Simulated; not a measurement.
Ti$_{6}$O

Input

```
crystal:
  lattice:
    - [5.1299998608, 0.0, 0.0]
    - [-2.5649999304, 4.4427102009, 0.0]
    - [0.0, 0.0, 4.74]
  atoms:
    - { symbol: Ti, position: [0.333, 0.0, 0.25] }
    - { symbol: Ti, position: [0.0, 0.333, 0.25] }
    - { symbol: Ti, position: [0.667, 0.667, 0.25] }
    - { symbol: Ti, position: [0.0, 0.667, 0.75] }
    - { symbol: Ti, position: [0.667, 0.0, 0.75] }
    - { symbol: Ti, position: [0.333, 0.333, 0.75] }
    - { symbol: O, position: [0.0, 0.0, 0.0] }
basis:
  ecutwfc: 420
kpoints:
  mp_grid: { grid: [12, 12, 8] }
hamiltonian:
  xc: pbe
scf:
  occupations: { method: gaussian, width: 0.1 }
output:
  forces: true
  stress: true
  eigenvalues: true
  populations: true
  write_density: true
  write_potential: true
  elf: true
  volumetric_format: npy
```

Run with:

```sh
dft run input.yaml --threads 2 --pin off --max-ram 5120MiB --backend cpu --events-out ev --progress --plain --runs-dir out
```

Below, planes, directions and counts refer to the conventional cell (a = 5.13 Å, b = 5.13 Å, c = 4.74 Å, α = 90.00°, β = 90.00°, γ = 120.00°).

Space group P-31m; not relaxed (largest force 0.5 eV/Å); computed without spin polarisation.

All numbers below come from an electronic-structure code, DFT PBE, scalar-relativistic, plane waves, PAW.

### Predict the valence pseudo-density and electron localisation function between the atoms.

Ti–O (2.08 Å): ρ is about 0.48 e/Å³ halfway; the ELF peaks at about 0.80 in the valence shell of O, 0.6 Å from its nucleus, and is about 0.10 at the midpoint: no shared electron pair shows on this line.
Ti–Ti (2.92 Å): ρ at the midpoint is about 0.18 e/Å³; the ELF is about 0.20 at the midpoint: no localised pair shows between them.
The ELF has a maximum of about 0.75 in the space between the atoms, 1.8 Å from four Ti atoms, on no atom or two-centre bond.

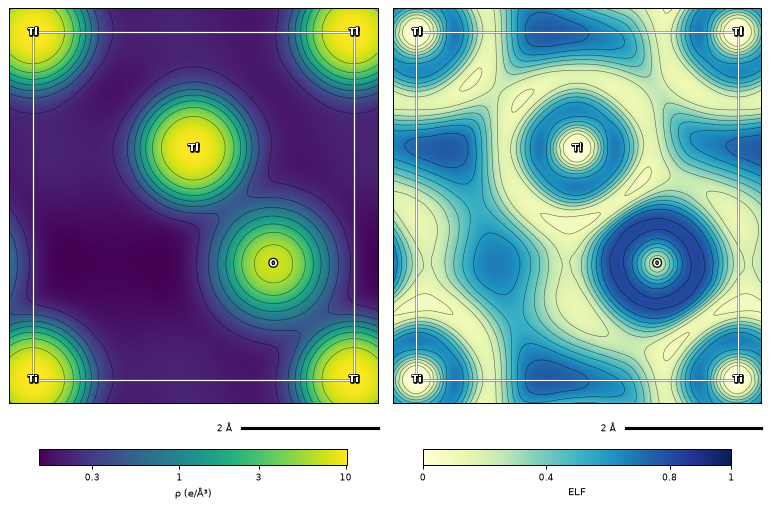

Computed valence pseudo-density and electron localisation function on the (11̄0) plane of the conventional cell, in this order. 

In a PAW calculation such maps are meaningful between the atoms, not at the nuclei.

Run time: a run of the PBE single point behind this (7 atoms in its input) took 34 s of wall time on 2 threads of Intel Xeon at 2.7 GHz, with a peak memory of 0.73 GiB. The host was shared, so the time is rough. The program was a development build.
